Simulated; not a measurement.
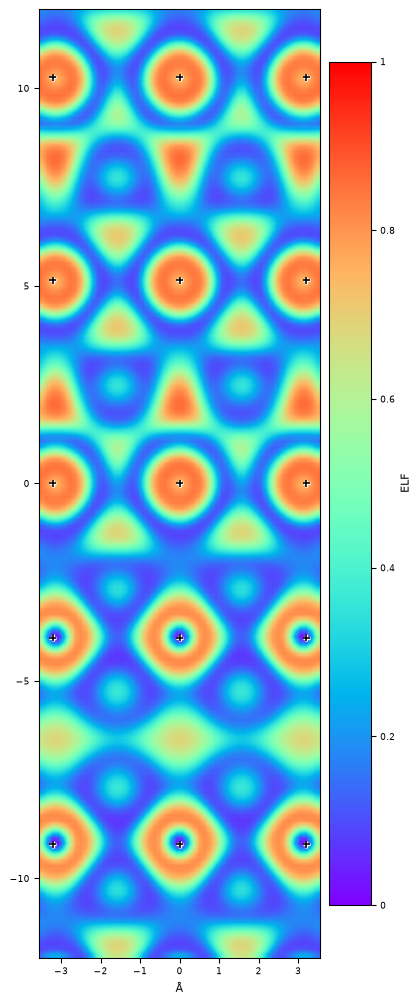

The ELF on a plane through atoms (crosses mark nuclei in the plane).

Level of theory: DFT r2SCAN, scalar-relativistic, plane waves, PAW.

Candidates:
A. Ti4H3, a = 4.21 Å, b = 4.21 Å, c = 4.38 Å, α = 90.00°, β = 90.00°, γ = 90.00°. Space group P-42m; a cell that goes back to a database of computed crystals (as listed there, or changed since), not necessarily the ambient phase; started from the database_111 prototype, which need not be the ambient phase; computed without spin polarisation.
B. Hf3N2, a = 3.21 Å, b = 3.21 Å, c = 23.31 Å, α = 90.00°, β = 90.00°, γ = 120.00°. Space group R-3m; a cell that goes back to a database of computed crystals (as listed there, or changed since), not necessarily the ambient phase.

**Which candidate gave the map?**

Candidate B: Hf3N2 on the (100) plane of the conventional cell, which holds Hf and N. Hf–Hf (3.21 Å): the ELF is about 0.20 at the midpoint (no localised pair shows between them).

Time and hardware: one of the runs behind this, the r2SCAN cell relaxation (7 atoms in its input), took 3.2 min on one thread of Arm Neoverse V2, with a peak memory of 0.61 GiB. The host was shared, so the time is rough. The program was a development build.
